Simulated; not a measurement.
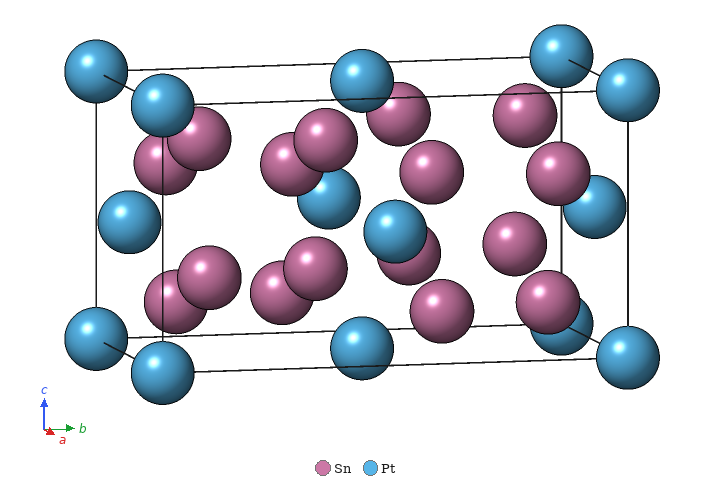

This spheres-only model is shown slightly off an axis. Thin lines show the conventional unit cell, with boundary atoms drawn in all their periodic places.

The box has a = 6.426 Å, b = 11.381 Å, c = 6.397 Å, α = 90.00°, β = 90.00°, γ = 90.00°.

The composition is Sn4Pt.

Q: Which of the Bravais lattices applies?

A: Base-centred orthorhombic.

Q: Name the space group.

A: Ccce (No. 68), with Sn on 16i and Pt on 4a.

The model was built from a structure as deposited in the Crystallography Open Database. Earlier steps of the study may have refined or changed the cell and positions. A calculation with the program used it as input.

At this level of theory the cell isn't at rest (compressed, at 6 GPa), so its distances can differ from those at equilibrium, the more so the softer the solid.

Time and hardware: the PBE single point behind this (10 atoms in its input) needed 25 s of wall time on one thread of Arm Neoverse V1, with a peak memory of 0.66 GiB. The host was shared, so the time is rough. The program was a development build.
